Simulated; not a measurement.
```yaml
crystal:
  lattice:
    - [3.96694, 0.00000, 0.00000]
    - [0.00000, 3.96694, 0.00000]
    - [0.00000, 0.00000, 3.96694]
  atoms:
    - { symbol: Al, position: [0.00000, 0.00000, 0.00000] }
    - { symbol: Al, position: [0.50000, 0.50000, 0.00000] }
    - { symbol: Al, position: [0.50000, 0.00000, 0.50000] }
    - { symbol: Al, position: [0.00000, 0.50000, 0.50000] }
```

Space group Fm-3m; computed pressure about 5 GPa in this cell.

Theory: Kohn-Sham DFT of a periodic cell, BHLYP, built-in PAW.

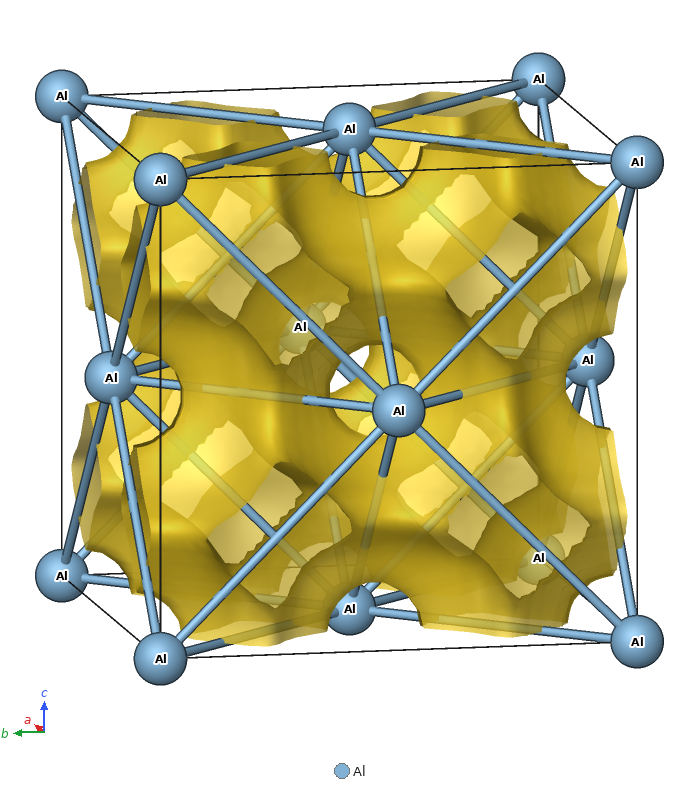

Al. Isosurface of the electron localisation function at 0.55 (yellow), seen at an oblique angle. Only the valence region is drawn (cores and ρ < 0.01 e/Å³ removed). Sticks mark near contacts.

Core electrons are frozen (PAW), and the valence fields are smoothed inside the atomic spheres.

Q: Identify the bonds, lone pairs and shells in this picture.

A: The ELF exceeds this value in one network that runs through the whole crystal, counted in one cell of 4 atoms. Any copies at cell faces, edges or corners count once. There are no localised bonds or lone pairs at this value. Along the contacts the grid gives the following. Al–Al (2.81 Å): the ELF peaks at about 0.65 between the atoms.

Q: Does the calculation make it a metal, or give it a gap?

A: It has no gap at the Fermi level in this calculation.

The BHLYP single point behind this needed 2.5 s of wall time on 2 threads of Arm Neoverse V2, with a peak memory of 0.39 GiB. The command was `dft run input.yaml --threads 2 --pin off --max-ram 5632MiB --backend cpu --events-out ev --progress --plain --runs-dir out`. The host was shared, so the time is rough. The program was a development build.
